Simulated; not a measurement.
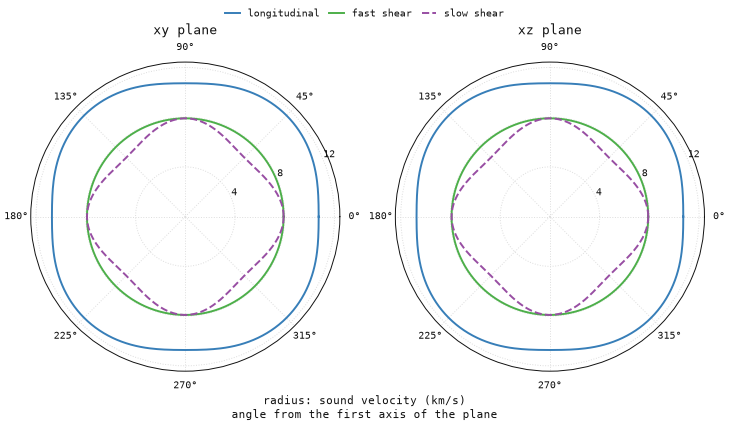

How it was computed, with an electronic-structure code: elastic stress-strain coefficients at zero temperature from small strains of the given cell, Voigt order xx yy zz yz xz xy, Cartesian axes of the cell vectors; plane waves with PAW datasets, Γ-centred k mesh. Level: PBE, no spin polarisation.

wave cutoff 420 eV; k mesh 12×12×12; occupations fixed; ions relaxed; strain amplitude 0.002.

The given structure:
```
CELL_PARAMETERS angstrom
0.00000 2.27419 2.27419
2.27419 0.00000 2.27419
2.27419 2.27419 0.00000
ATOMIC_POSITIONS crystal
B 0.00000 0.00000 0.00000
P 0.25000 0.25000 0.25000
```

Sound velocities against the direction of travel in the xy and xz planes, from the elastic constants and the density for BP, space group F-43m (No. 216).

Along x the longitudinal wave runs at 10.73 km/s and the transverse ones at 7.91 and 7.91 km/s, the same along y and z; along x + y they run at 11.51, 7.91 and 6.72 km/s (density 2.95 g/cm³). Over all directions E runs from 313 to 401 GPa, a ratio of 1.28. E is 313 GPa along x, y and z alike, and 401 GPa along the body diagonal x + y + z. The Hill averages are K = 162 GPa and G = 162 GPa, Poisson's ratio 0.12; K/G = 1.00.

Time and hardware: the PBE elastic-constant run behind this (2 atoms in its input) needed 31 s on one thread of AMD EPYC 9R45 (Zen 5), with a peak memory of 0.43 GiB. Command: `dft run input.yaml --threads 1 --pin off --max-ram 2560MiB --backend cpu --events-out ev --progress --plain --runs-dir out`. The host was shared, and the program was a development build.
